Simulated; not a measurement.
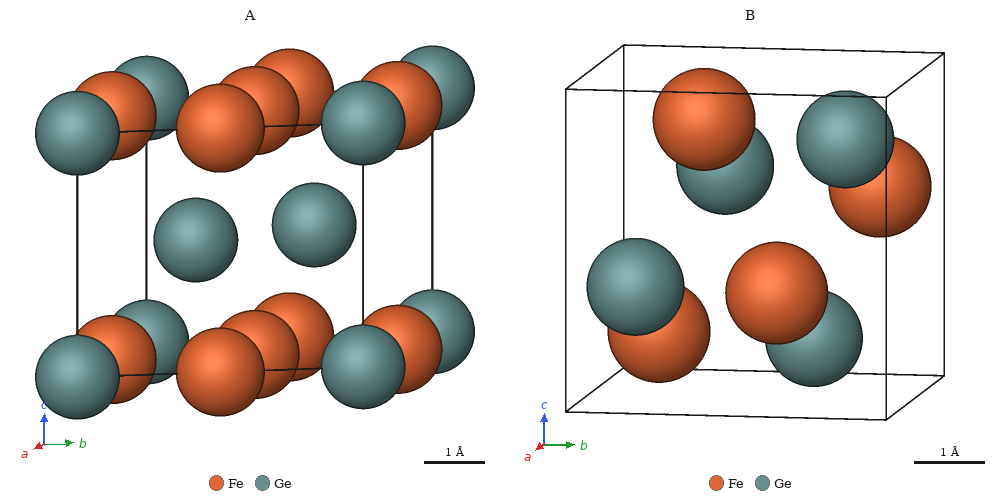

Two structures of FeGe, each relaxed (cell and atoms) at zero pressure; conventional cells in solid outline, small ones repeated, each panel with its own scale. Alike in all runs: unnamed code; functional r2SCAN; potentials built-in PAW; cutoff 500 eV; occupations fermi-dirac, width 0.05 eV; collinear spin, ferromagnetic start; no spin-orbit coupling.

> Name the structure in each panel.

A: 6 atoms a cell on a primitive hexagonal lattice, P6/mmm; B: 8 atoms a cell on a primitive cubic lattice, P2₁3.

> Rank them by energy, lowest first.

A, then B (+114 meV/atom), static energies at zero smearing.

> Collect the results in a table.

| panel | space group | E − E(lowest) (meV/atom) | volume (Å³/atom) | moment (μB/atom) |
| --- | --- | --- | --- | --- |
| A | P6/mmm | 0 | 14.7 | 1.09 |
| B | P2₁3 | 114 | 13.1 | 0.99 |

The starts are database entries or structure types tried for this composition, and the most stable form need not be among them. Each run keeps the magnetic state that it reached from its start.

Caveat: the magnetic or orbital state may not be the lowest; the plane-wave basis is chosen anew once the cell has moved, so the energies of steps on either side of that aren't comparable.

Of two timed runs behind this (r2SCAN cell relaxation; inputs of 6 to 8 atoms), the shorter took 3.2 min of wall time and the longer 3.6 min, on 2 to 4 threads of Arm Neoverse V1 or Intel Xeon at 2.5 GHz (Skylake/Cascade Lake). The hosts were shared with other jobs. The program was a development build.
